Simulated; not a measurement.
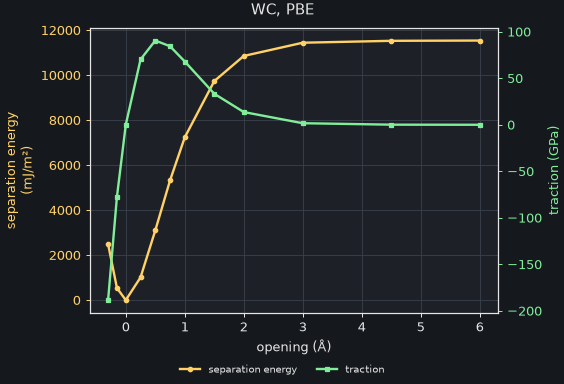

The plot gives the computed separation energy and traction against opening for WC, space group P-6m2 (No. 187).

Structure:
```yaml
crystal:
  lattice:
    - [-1.46089, -2.53033, 0.00000]
    - [1.46089, -2.53033, 0.00000]
    - [0.00000, 0.00000, 8.54123]
  atoms:
    - { symbol: W, position: [0.00000, 0.00000, 0.24998] }
    - { symbol: W, position: [0.00000, 0.00000, 0.58332] }
    - { symbol: W, position: [0.00000, 0.00000, 0.91665] }
    - { symbol: C, position: [0.33333, 0.33333, 0.08332] }
    - { symbol: C, position: [0.33333, 0.33333, 0.41665] }
    - { symbol: C, position: [0.33333, 0.33333, 0.74998] }
```

How it was computed, with an electronic-structure code: rigid opening of a crystal across a plane by lengthening cell vector c along the normal, one cut a cell, unrelaxed, by plane-wave density functional theory with PAW datasets, free energies less that of the undisturbed cell; scalar-relativistic. Level: PBE, no spin polarisation.

```
          setting                          value
      wave cutoff                         420 eV
           k mesh                        23×23×7
      occupations                       Gaussian
   smearing width                        0.15 eV
          k shift         (0, 0, 0) (mesh steps)
            start                        relaxed
height of the cut  0 (fraction of cell vector c)
```

> What work of separation does the curve reach?

The energy levels off at about 11500 mJ/m², the work of separating the two rigid halves, or 5770 mJ/m² for each new face on average.

> Is the given structure stable along this path?

Yes: the energy rises on both sides of the starting structure, which is therefore a minimum along this path.

The computed values:

```json
{"opening (Å)": "-0.30", "separation energy (mJ/m²)": "2488.6", "traction (GPa)": "-188"}
{"opening (Å)": "-0.15", "separation energy (mJ/m²)": "539.6", "traction (GPa)": "-77"}
{"opening (Å)": "0.00", "separation energy (mJ/m²)": "0.0", "traction (GPa)": "0"}
{"opening (Å)": "0.25", "separation energy (mJ/m²)": "1010.0", "traction (GPa)": "70"}
{"opening (Å)": "0.50", "separation energy (mJ/m²)": "3097.7", "traction (GPa)": "91"}
{"opening (Å)": "0.75", "separation energy (mJ/m²)": "5320.9", "traction (GPa)": "84"}
{"opening (Å)": "1.00", "separation energy (mJ/m²)": "7237.4", "traction (GPa)": "68"}
{"opening (Å)": "1.50", "separation energy (mJ/m²)": "9737.9", "traction (GPa)": "33"}
{"opening (Å)": "2.00", "separation energy (mJ/m²)": "10855.0", "traction (GPa)": "14"}
{"opening (Å)": "3.00", "separation energy (mJ/m²)": "11443.6", "traction (GPa)": "2"}
{"opening (Å)": "4.50", "separation energy (mJ/m²)": "11528.1", "traction (GPa)": "0"}
{"opening (Å)": "6.00", "separation energy (mJ/m²)": "11540.2", "traction (GPa)": "0"}
```

Time and hardware: 12 of the runs behind this (PBE single point; inputs of 6 atoms) needed 30 s to 1.8 min of wall time each (median 61 s), on 2 threads of Intel Xeon at 2.5 GHz (Skylake/Cascade Lake). Launch command: `dft run input.yaml --threads 2 --pin off --max-ram 5120MiB --backend cpu --events-out ev --progress --plain --runs-dir out`. The hosts were shared, so the times are rough. The program was a development build.
